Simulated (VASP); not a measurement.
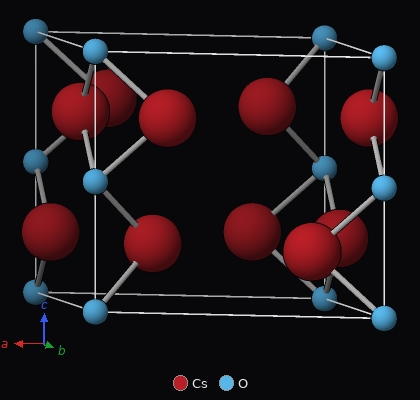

Cs3O, space group P6_3/mcm (No. 193), a = 8.780 Å, b = 8.780 Å, c = 7.520 Å, α = 90.00°, β = 90.00°, γ = 120.00°. Source: an entry of the Crystallography Open Database, as set up for an electronic-structure calculation. Forms under 0.4 % of the area are left out.

> Which faces does the BFDH rule predict for this crystal?

The forms computed, by share of the surface:

```csv
form,faces,d (Å),share of area (%)
{100},6,7.604,80.2
{002},2,3.760,19.8
```

The crystal is needle- or rod-like. Widths along a, b and c stand as 1.00 : 1.00 : 1.75.

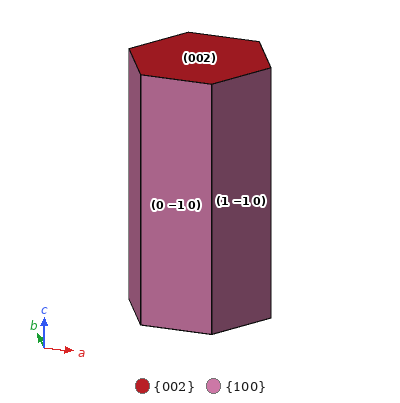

The computed shape, faces indexed. The rule is geometric and ignores bonding and growth conditions.

Cost: the PBE single point behind this (8 atoms in its input) took 7.5 min of wall time on one MPI rank of Intel Xeon 6975P-C (Granite Rapids). The command was `mpirun -np 1 vasp_std > vasp.out`. The host was shared with other jobs.
